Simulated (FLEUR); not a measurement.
# A series of single points on Ti

System: Ti (Im-3m, 1 atom in the cell).
Method: Kohn-Sham DFT of a periodic cell, WC, all-electron, no spin polarisation (FLEUR MaX-R8.1 (later development tree)).

The 5 runs differ only in the geometry, by an even scaling of the cell at fixed fractional positions. The structure derives from an entry of the Crystallography Open Database.

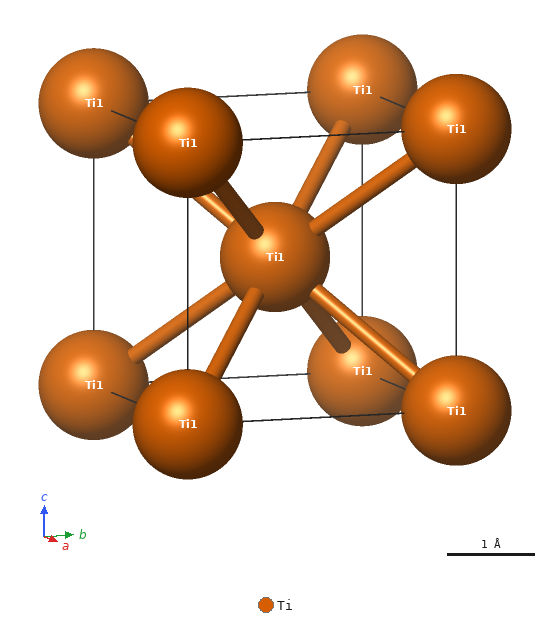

Figure 1. The structure of run 3 (ball-and-stick view of the cell 2 times as large as that of the calculation, set on its symmetry axes, seen slightly off an axis; atoms are numbered from 1 in the order of the input).

## Input of run 3
```
<?xml version="1.0" encoding="UTF-8" standalone="no"?>
<fleurInput fleurInputVersion="0.39">
   <comment>
      Ti                                                                                                  
   </comment>
   <calculationSetup>
      <cutoffs Kmax="4.1" Gmax="12.7" GmaxXC="12.7" numbands="0"/>
      <scfLoop itmax="60" minDistance="0.00001" maxIterBroyd="15" imix="Anderson" alpha="0.05" precondParam="0.0" spinf="2.0" sdNocoIR="T"/>
      <coreElectrons ctail="T" frcor="F" kcrel="0" coretail_lmax="0"/>
      <xcFunctional name="wc" relativisticCorrections="F"/>
      <magnetism jspins="1"/>
      <soc l_soc="F" theta="0.0" phi="0.0" spav="F"/>
      <expertModes spex="0" secvar="F"/>
      <geometryOptimization l_f="F" forcealpha="1.0" forcemix="BFGS" epsdisp="0.00001" epsforce="0.00001"/>
      <ldaU l_linMix="F" mixParam="0.05" spinf="1.0"/>
   </calculationSetup>
   <cell>
      <bzIntegration valenceElectrons="12.0" mode="hist" fermiSmearingEnergy="0.00183747">
         <kPointListSelection listName="default-1"/>
         <!-- k-points included here -->
         <xi:include xmlns:xi="http://www.w3.org/2001/XInclude" href="kpts.xml"> </xi:include>
      </bzIntegration>
      <!-- symmetry operations included here -->
      <xi:include xmlns:xi="http://www.w3.org/2001/XInclude" href="sym.xml"> </xi:include>
      <bulkLattice scale="1.0000000000">
         <bravaisMatrix>
            <row-1>   -3.1010405704685997     3.1010405704685997     3.1010405704685997</row-1>
            <row-2>    3.1010405704685997    -3.1010405704685997     3.1010405704685997</row-2>
            <row-3>    3.1010405704685997     3.1010405704685997    -3.1010405704685997</row-3>
         </bravaisMatrix>
      </bulkLattice>
   </cell>
   <atomSpecies>
      <species name="Titanium (Ti)" element="Ti" atomicNumber="22">
         <mtSphere radius="2.44" gridPoints="823" logIncrement="0.015"/>
         <atomicCutoffs lmax="10" lnonsphr="8"/>
         <electronConfig flipSpins="F">
            <coreConfig>(1s1/2) (2s1/2) (2p1/2) (2p3/2)</coreConfig>
            <valenceConfig>(3s1/2) (3p1/2) (3p3/2) (4s1/2) (3d3/2) (3d5/2)</valenceConfig>
            <stateOccupation state="(3d3/2)" spinUp="0.400000" spinDown="0.400000"/>
            <stateOccupation state="(3d5/2)" spinUp="0.600000" spinDown="0.600000"/>
         </electronConfig>
         <energyParameters s="4" p="4" d="3" f="4"/>
         <lo type="SCLO" l="0" n="3" eDeriv="0"/>
         <lo type="SCLO" l="1" n="3" eDeriv="0"/>
         <lo type="SCLO" l="1" n="3" eDeriv="1"/>
         <lo type="SCLO" l="2" n="3" eDeriv="2"/>
         <lo type="SCLO" l="3" n="4" eDeriv="2"/>
      </species>
   </atomSpecies>
   <atomGroups>
      <atomGroup species="Titanium (Ti)">
         <relPos label="                   1">.0000000000 .0000000000 .0000000000</relPos>
         <force calculate="T" relaxXYZ="TTT"/>
      </atomGroup>
   </atomGroups>
   <output dos="F" band="F" slice="F">
      <checks vchk="F" cdinf="F"/>
      <bandDOS minEnergy="-.5*Htr" maxEnergy="0.5*Htr" sigma="0.015" storeEVData="T"/>
      <vacuumDOS vacdos="F" integ="F" star="F" nstars="0" locx1="0.0" locy1="0.0" locx2="0.0" locy2="0.0" nstm="0" tworkf="0.0"/>
      <unfoldingBand unfoldBand="F" supercellX="1" supercellY="1" supercellZ="1"/>
      <plotting iplot="0" polar="F">
         <plot TwoD="T" vec1="  1.0  0.0  0.0" vec2="  0.0  1.0  0.0" vec3="  0.0  0.0  1.0" zero="  0.0  0.0  0.0" file="plot"/>
      </plotting>
      <chargeDensitySlicing numkpt="0" minEigenval="0.0" maxEigenval="0.0" nnne="0" pallst="F"/>
      <specialOutput eonly="F"/>
      <moessbauerParams electricFieldGradient="T" isomerShift="T" coreHyperfine="T" valenceHyperfine="T"/>
      <magneticCircularDichroism mcd="F" energyLo="-10.0" energyUp="0.0"/>
   </output>
  <!-- We include the file relax.xml here to enable relaxations (see documentation) -->
  <xi:include xmlns:xi="http://www.w3.org/2001/XInclude" href="relax.xml"> <xi:fallback/> </xi:include>
</fleurInput>
```

Command:
```bash
inpgen -f crystal.txt -profile fastHighL; fleur_MPI
```

Run 2 has the same physical settings and fractional positions; its lattice vectors (Å) are:
```
  -1.618822    1.618822    1.618822
   1.618822   -1.618822    1.618822
   1.618822    1.618822   -1.618822
```

## Results, with one run withheld

```tsv
run	volume per atom (Å³)	free energy per atom, from the lowest run given (meV)
1	16.616	0.00
2	16.969	?
3	17.676	25.30
4	18.383	62.47
5	18.737	86.07
```

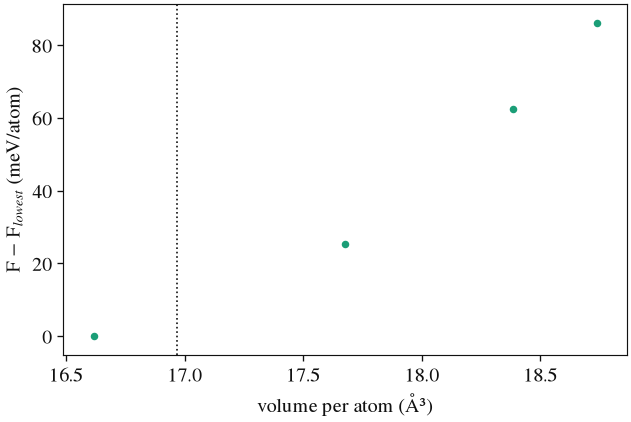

Figure 2. Free energy per atom of the runs given; the dotted line marks run 2.

What should run 2 give?

A quadratic polynomial in V^(−2/3) (the Birch–Murnaghan form), fitted to the 4 runs given, misses them by at most 0.03 meV per atom. With x = V^(−2/3) − 0.14657 Å⁻², it reads F = 31.748 − 8527.6 x + 5.7039e+05 x² (meV per atom). At run 2 it gives 3.76 meV per atom, and the run itself gives 3.83. The fit has no minimum inside this range.

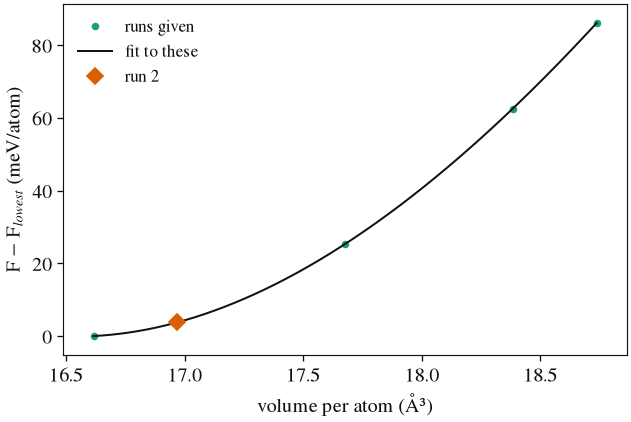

Figure 3. The fit and the withheld run.

## Output (run 2)
```
Welcome to FLEUR        (www.flapw.de)
      MaX-Release 8.1          (www.max-centre.eu)

 ========== k-point set info ==========
 Selected k-point list: default-1
 k-point list type: mesh
 11 x 11 x 11
 Number of k points: 56

 ------------Calculation Setup---------------------------
 Number of MPI-tasks      :            1
 Number of PE/node        :            1
 Number of OMP-threads    :            1
 Most efficient MPI parallelization for:
           1           2           4           7           8          14          28          56
 Additional eigenvalue parallelization possible
 Number of basis functions:          177
 Approximate size of matrices (H+S) per k-point:         0.000 GB
 --------------------------------------------------------

 Iteration:     1   Distance:       6.60701327 me/bohr^3

 Iteration:     2   Distance:       5.76715474 me/bohr^3

 Iteration:     3   Distance:       1.60809329 me/bohr^3

 Iteration:     4   Distance:       1.20673044 me/bohr^3

 Iteration:     5   Distance:       0.33568337 me/bohr^3

 Iteration:     6   Distance:       0.09204880 me/bohr^3

 Iteration:     7   Distance:       0.01699804 me/bohr^3

 Iteration:     8   Distance:       0.00320342 me/bohr^3

 Iteration:     9   Distance:       0.00098326 me/bohr^3

 Iteration:    10   Distance:       0.00008526 me/bohr^3

 Iteration:    11   Distance:       0.00007203 me/bohr^3

 Iteration:    12   Distance:       0.00000296 me/bohr^3

 ********************************************************************
 Run finished successfully
 Stop message:
   all done
 ********************************************************************
```

Time and hardware: 5 timed runs behind this (WC equation of state) needed 7.8 to 8.5 s of wall time each (median 8 s), on one thread of Arm Neoverse V2. The hosts were shared with other jobs.
